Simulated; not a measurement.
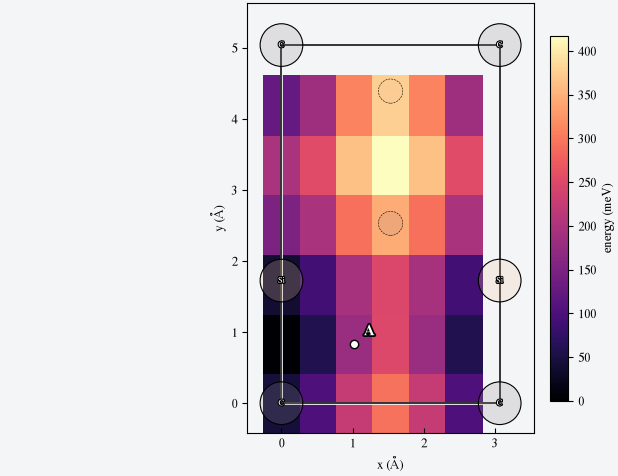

Cu on a SiC(100) slab cut from the P6_3mc phase, its upper half relaxed before the scan (16 atoms of substrate and one adsorbate in a 2 × 1 cell). 
- Cu is moved over the surface cell at a fixed height above a rigid substrate; the origin of the map has the adsorbate above C15; the height is held at 2.50 Å.
- Places are given modulo a cell vector. The map is drawn in real space over the plane of the surface.
- The grid has 6 × 6 points; 24 points were computed and 12 follow by symmetry.
- Places are given in fractions of the 1 × 1 surface cell.
- Energies are in meV, from the lowest grid point.
- The magnetic moment jumps between some neighbouring points. At a fixed height the lowest place need not be the adsorption site.
- Level of theory: DFT PBE+D3(BJ), scalar-relativistic, plane waves, PAW. Settings: cutoff 420 eV, k-mesh 5×5×1, gaussian smearing 0.05 eV, spin-polarised.

The picture shows one coloured cell a grid point, labelled circles for the atoms of the top layer and small ones for the second layer, the outline of one cell of the plane, the point A.

> Is A at rest? If not, where is it pushed?

A, at (2/6, 1/6) of the cell vectors, is not a stationary point. The computed force is 0.24 eV/Å in the plane, pointing left in the picture (components −0.23 and 0.04 eV/Å).

PAW datasets: the set soft_1.

Timing: a run of the calculation behind this (17 atoms in its input) took 31 min (wall time) on 4 threads of Arm Neoverse V1. Command: `dft run input.yaml --threads 4 --pin off --max-ram 12288MiB --backend cpu --events-out ev --progress --plain --runs-dir out`. The host was shared, so the time is rough. The program was a development build.
